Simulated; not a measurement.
Structure data:

```yaml
crystal:
  lattice:
    - [6.39187, 0.00000, 0.00000]
    - [0.00000, 6.39187, 0.00000]
    - [0.00000, 0.00000, 6.20570]
  atoms:
    - { symbol: Cs, position: [0.00000, 0.00000, 0.00000] }
    - { symbol: Sn, position: [0.50000, 0.50000, 0.50000] }
    - { symbol: I, position: [0.00000, 0.50000, 0.50000] }
    - { symbol: I, position: [0.50000, 0.00000, 0.50000] }
    - { symbol: I, position: [0.50000, 0.50000, 0.00000] }
```

What would you see if this were drawn?

Answer. The material is CsSnI3. It takes space group P4/mmm (No. 123) on a primitive tetragonal lattice. It has 5 atoms to the cell (1 Cs, 1 Sn, 3 I). About every Cs there are twelve I in a cuboctahedral arrangement at 4.45 to 4.52 Å. Each Sn atom is coordinated by six I in an octahedral arrangement at 3.10 to 3.20 Å. Each I atom has four Cs and two Sn in a distorted octahedral arrangement (4.45 to 4.52 Å to Cs, 3.10 to 3.20 Å to Sn) around it. The bonds build a three-dimensional framework.

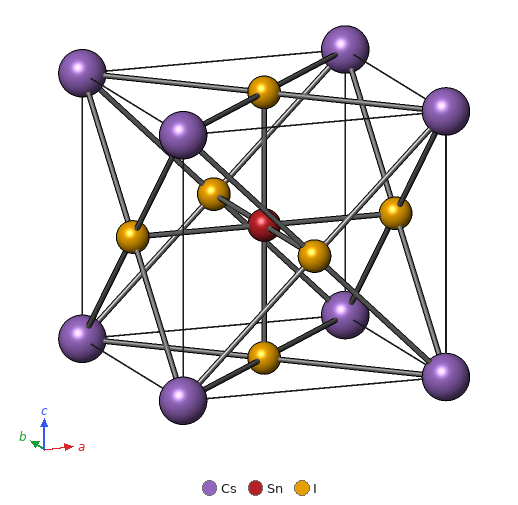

The figure gives a ball-and-stick picture of the atoms, viewed slightly off an axis. Thin lines show the conventional unit cell, with boundary atoms drawn in all their periodic places.

Its origin is a measured structure from the Crystallography Open Database. The cell was then strained or its atoms displaced on purpose. It was set up as input for a calculation with the program.

Cost: the LDA single point behind this (5 atoms in its input) was stopped at its time limit after 25 s of wall time on one thread (processor not recorded). The program was a development build.
